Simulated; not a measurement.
**A series of single points on TiSi**

System: TiSi (2 atoms in the cell).
Method: Kohn-Sham DFT of a periodic cell, r2SCAN, built-in PAW, no spin polarisation.

The 5 runs differ only in the geometry, by an even scaling of the cell at fixed fractional positions. The structure derives from a Materials Project entry.

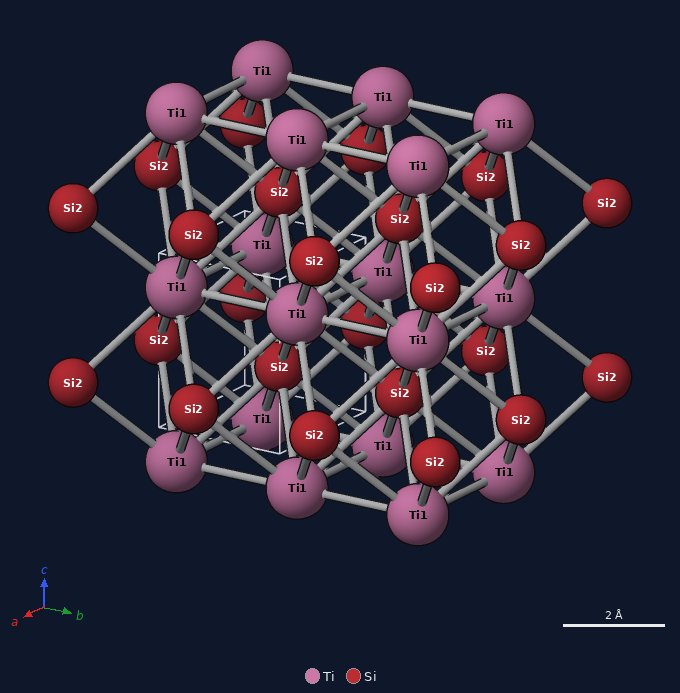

Figure 1. The structure of run 3 (ball-and-stick view of the cell of the calculation, repeated 2 × 3 × 2, seen at an oblique angle; atoms are numbered from 1 in the order of the input).

**Input of run 3**
```yaml
crystal:
  lattice:
    - [1.8039885186, -2.1034113302, 0.0]
    - [1.8039885186, 2.1034113302, 0.0]
    - [0.0, 0.0, 3.7784034724]
  atoms:
    - { symbol: Ti, position: [0.5, 0.5, 0.0] }
    - { symbol: Si, position: [0.0, 0.0, 0.5] }
hamiltonian:
  xc: r2scan
  pseudopotentials: { kind: paw }
kpoints:
  mp_grid: { grid: [10, 10, 7] }
scf:
  occupations: { method: fermi_dirac, width: 0.05 }
output:
  forces: true
  stress: true
  eigenvalues: true
```

Command:
```bash
dft run input.yaml --threads 2 --pin off --max-ram 5632MiB --backend cpu --events-out ev --progress --plain --runs-dir out
```

Run 2 differs from it as follows:
```diff
-    - [1.8039885186, -2.1034113302, 0.0]
-    - [1.8039885186, 2.1034113302, 0.0]
-    - [0.0, 0.0, 3.7784034724]
+    - [1.7916320451, -2.0890039511, 0.0]
+    - [1.7916320451, 2.0890039511, 0.0]
+    - [0.0, 0.0, 3.7525231843]
```

**Results, with one run withheld**

| run | volume per atom (Å³) | free energy per atom, from the lowest run given (meV) | pressure (GPa) |
| --- | --- | --- | --- |
| 1 | 13.752 | 15.52 | 7.66 |
| 2 | 14.045 | ? | ? |
| 3 | 14.337 | 0.00 | 1.04 |
| 4 | 14.922 | 6.50 | −4.42 |
| 5 | 15.508 | 31.03 | −8.86 |

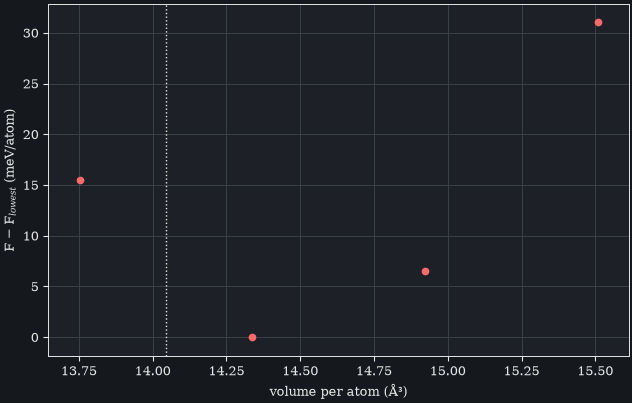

Figure 2. Free energy per atom of the runs given; the dotted line marks run 2.

What should run 2 give?

A quadratic polynomial in V^(−2/3) (the Birch–Murnaghan form), fitted to the 4 runs given, misses them by under 0.01 meV per atom. With x = V^(−2/3) − 0.16736 Å⁻², it reads F = 0.51545 − 1309.7 x + 5.1016e+05 x² (meV per atom). At run 2 it gives 4.71 meV per atom, and the run itself gives 4.74. The slope of the fit gives a pressure −dF/dV of 4.19 GPa there, and the run prints 4.20 GPa. The fit has its minimum at 14.439 Å³ per atom, where V d²F/dV² gives 143 GPa. Cell shape and fractional positions are held, so this is the stiffness under even scaling; the relaxed bulk modulus wasn't computed.

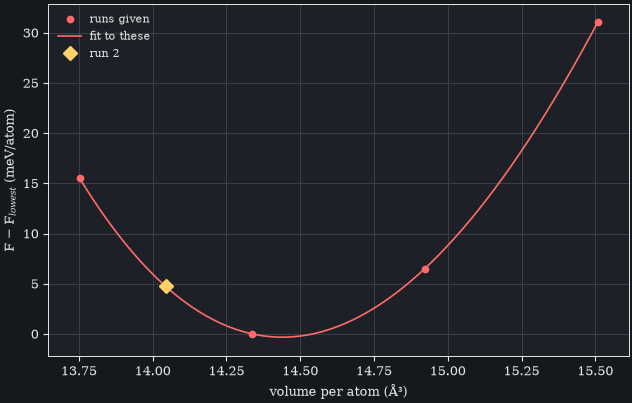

Figure 3. The fit and the withheld run.

**Output, shortened to warnings, some set-up lines, iterations and results (run 2)**
```
Basis set: ecut = 500 eV, 729 PW (Γ), exchange–correlation on 96×96×120 points (64 copies of the dense FFT grid, shifted against one another)
Symmetry: 8 space group operations
k-points: 124 of 700
Initial density: superposition of atomic densities (neutral atoms: chi_scale 0, normalization atom), corrected by the library's trained network
[...]
SCF iter   1: F=—  HF=-3144.462115 eV  |F-HF|=—  |Δ(HF+E_count)|=         —  Δρ=1.36e-2  dr2=4.75e-2  dr2_τ=2.45e-2  ethr=1.77e-3  ⟨swp⟩=5.0  Hψ=8501  notcnv=0
SCF iter   2: F=—  HF=-3144.505730 eV  |F-HF|=—  |Δ(HF+E_count)|=   4.36e-2  Δρ=4.42e-3  dr2=3.57e-3  dr2_τ=6.64e-4  ethr=2.97e-4  ⟨swp⟩=2.5  Hψ=3798  notcnv=0
SCF iter   3: F=—  HF=-3144.506286 eV  |F-HF|=—  |Δ(HF+E_count)|=   5.55e-4  Δρ=1.98e-3  dr2=7.98e-4  dr2_τ=3.87e-5  ethr=2.23e-5  ⟨swp⟩=2.2  Hψ=2068  notcnv=0
SCF iter   4: F=—  HF=-3144.506618 eV  |F-HF|=—  |Δ(HF+E_count)|=   3.32e-4  Δρ=8.31e-4  dr2=3.01e-4  dr2_τ=1.56e-5  ethr=4.99e-6  ⟨swp⟩=2.3  Hψ=2320  notcnv=0
SCF iter   5: F=—  HF=-3144.506577 eV  |F-HF|=—  |Δ(HF+E_count)|=   4.05e-5  Δρ=1.37e-4  dr2=1.73e-6  dr2_τ=2.79e-7  ethr=1.88e-6  ⟨swp⟩=2.1  Hψ=1803  notcnv=0
SCF iter   6: F=—  HF=-3144.506582 eV  |F-HF|=—  |Δ(HF+E_count)|=   5.02e-6  Δρ=1.47e-5  dr2=3.37e-8  dr2_τ=1.75e-9  ethr=6.25e-10  ⟨swp⟩=2.9  Hψ=6043  notcnv=0
SCF iter   7: F=-3144.506582 eV  HF=-3144.506582 eV  |F-HF|=9.16e-10  |Δ(HF+E_count)|=   3.36e-9  Δρ=3.42e-6  dr2=1.68e-9  dr2_τ=4.76e-11  ethr=2.11e-10  ⟨swp⟩=2.0  Hψ=4787  …
SCF 1 converged in 7 iterations: F = -3144.506582 eV  dr2 = 1.68e-9
SCF converged after 7 iterations
Free energy (F): -3144.506582 eV
Harris-Foulkes:  -3144.506582 eV  (|F-HF|=9.16e-10)
Internal energy: -3144.498226 eV  (E = F + TS)
E sigma→0 (E₀):  -3144.502404 eV
Entropy (-TS):   -0.008356 eV (-4.178 meV/atom)
Fermi energy:    14.027736 eV
--- Per-component energies (eV) ---
  E_band       = -132.674682
  E_kinetic    = 318.981514
  E_local      = -933.524974  (includes V_loc(G=0)·N_el)
  E_nonlocal   = 32.421925
  E_hartree    = 404.374523
  E_xc         = -147.118184
  E_vxc        = -186.775658  (∫ρ·V_xc dr)
  E_paw        = -1576.975525  (= ΣΔE_a)
  E_vpaw       = -183.897487  (= ΣTr[D̂ρ^β])
  E_aug_tail   = 0.000113  (compensation charges beyond the density's cutoff)
  E_vtau       = 11.370820  (kinetic-family band-sum trace: ∫τ·v_τ [+ j·A + Jᵃ·Aᵃ] dr)
  E_ewald      = -1242.327728
  E_core_change = -0.329890  (= ΣΔE_core)
  E_smearing   = -0.008356  (= −TS)
  E_closure    = 0.000000  (closes the sum)
  Σ components = -3144.506582   (vs F -3144.506582, Δ=0.00e0)
--- Forces (eV/Å), atoms counted from 1 ---
  atom   1  Ti     0.00000000     0.00000000    -0.00000000
  atom   2  Si     0.00000000     0.00000000     0.00000000
  max |Σ_I F_I| component: 1.55e-29 eV/Å
--- Stress (GPa, compression-positive) ---
        4.115566      -0.000000       0.000000
       -0.000000       2.825753      -0.000000
        0.000000      -0.000000       5.651627
  P = ⅓ Tr σ = 4.1976 GPa (41.976 kbar)
```

Cost: 5 timed runs behind this (r2SCAN single point; inputs of 2 atoms) took 3.7 to 4.7 s of wall time each (median 4.3 s), on 2 threads of Arm Neoverse V1. The hosts were shared with other jobs. The program was a development build.
